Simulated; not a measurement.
```
Sc Bi
1.0
     6.20341    0.00000    0.00000
     0.00000    6.20341    0.00000
     0.00000    0.00000    6.20341
Sc Bi
4 4
Direct
  0.50000 0.00000 0.00000
  0.00000 0.50000 0.00000
  0.00000 0.00000 0.50000
  0.50000 0.50000 0.50000
  0.00000 0.00000 0.00000
  0.50000 0.50000 0.00000
  0.50000 0.00000 0.50000
  0.00000 0.50000 0.50000
```

Space group Fm-3m; a structure from a database of computed crystals, not necessarily the ambient phase; changed on purpose from its base cell (strained, and its atoms moved where the space group lets them); computed pressure about −4 GPa in this cell.

These are results of DFT PBE, scalar-relativistic, plane waves, PAW, not measurements.

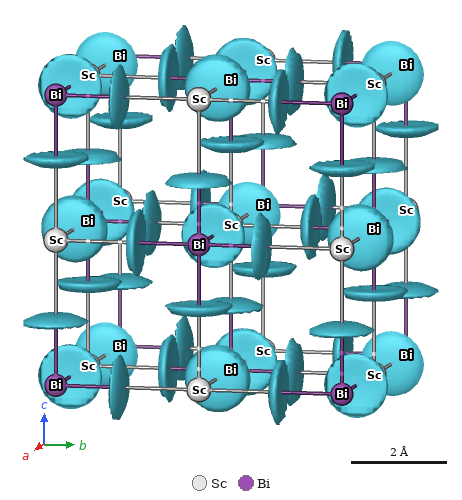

ScBi. Isosurface of the electron localisation function at 0.55 (cyan), seen slightly off an axis. Core shells and regions of very low density are left out. Sticks mark near contacts.

Core electrons are frozen (PAW), and the valence fields are smoothed inside the atomic spheres.

Describe the localisation domains.

At this value the surface marks out 24 lobes of the valence shell of Bi pointing towards Sc (polar bonds), counted in one cell of 8 atoms. Regions shared between cells count once. Along the contacts the grid gives the following. Sc–Bi (3.10 Å): the ELF reaches about 0.60 near the midpoint.

Timing: the PBE single point behind this (2 atoms in its input) took 9.7 s (wall time) on one thread (processor not recorded). Command: `dft run input.yaml --threads 1 --pin off --max-ram 1331MiB --backend cpu --events-out ev --progress --plain --runs-dir out`. The program was a development build.
